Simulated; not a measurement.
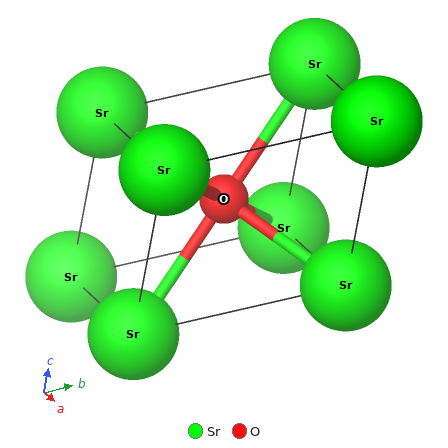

System: SrO, space group Fm-3m (No. 225). The picture shows the cell.

The given structure:
```xyz
2
Lattice="0.0000 2.5801 2.5801 2.5801 0.0000 2.5801 2.5801 2.5801 0.0000" Properties=species:S:1:pos:R:3 pbc="T T T"
Sr    0.0000    0.0000    0.0000
O     2.5801    2.5801    2.5801
```

How it was computed, with an electronic-structure code: all atoms of one element of a crystal moved along a line, all else fixed, by plane-wave density functional theory with PAW datasets, free energies less that of the undisturbed cell; scalar-relativistic. Level: r2SCAN, no spin polarisation.

wave cutoff 500 eV; k mesh 8×8×8; occupations Gaussian; smearing width 0.05 eV; k shift (0, 0, 0) (mesh steps); start relaxed; moved element Sr; direction (0.5774, 0.5774, 0.5774) (Cartesian unit vector).

The points at displacement −0.375, −0.125, 0.25 and 0.5 follow from computed ones by symmetry.

What does the calculation give for the energy change and force along the direction (sum over moved atoms) against displacement? The displacement takes the values −0.5000, −0.3750, −0.2500, −0.1250, 0.0000, 0.0625, 0.1250, 0.1875, 0.2500, 0.3125, 0.3750, 0.4375, 0.5000 Å.

The energy rises on both sides of the starting structure, which is therefore the lowest of these points. The energy change is 0.3144 eV/cell at displacement −0.5000 Å and 0.3144 eV/cell at 0.5000 Å; the lowest computed point is at displacement 0.0000 Å (0.0000 eV/cell), in a single well. The force along the direction (sum over moved atoms) falls from 1.34 eV/Å at displacement −0.5000 Å to −1.34 eV/Å at 0.5000 Å, and changes sign near 0.00 Å. The harmonic force constant k (E = k x²/2 near the start) is 2.27 eV/Å².

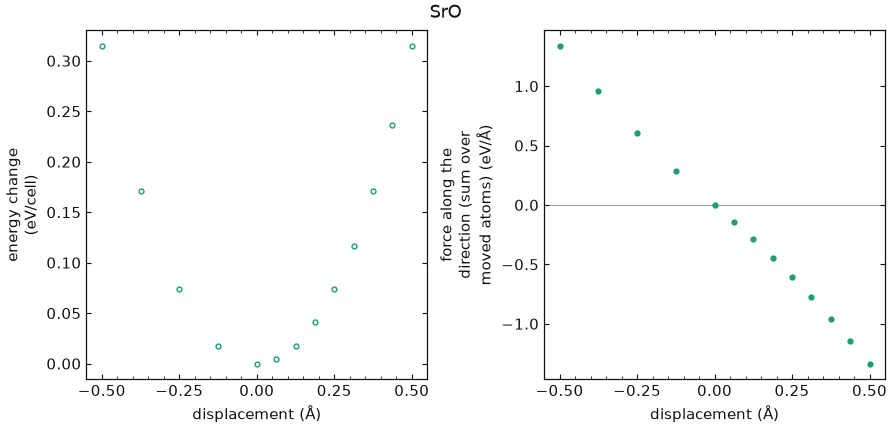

Cost: 9 of the runs behind this (r2SCAN single point; inputs of 2 atoms) took 2.7 to 7.5 s of wall time each (median 7.2 s), on one thread (processor not recorded). The program was a development build.
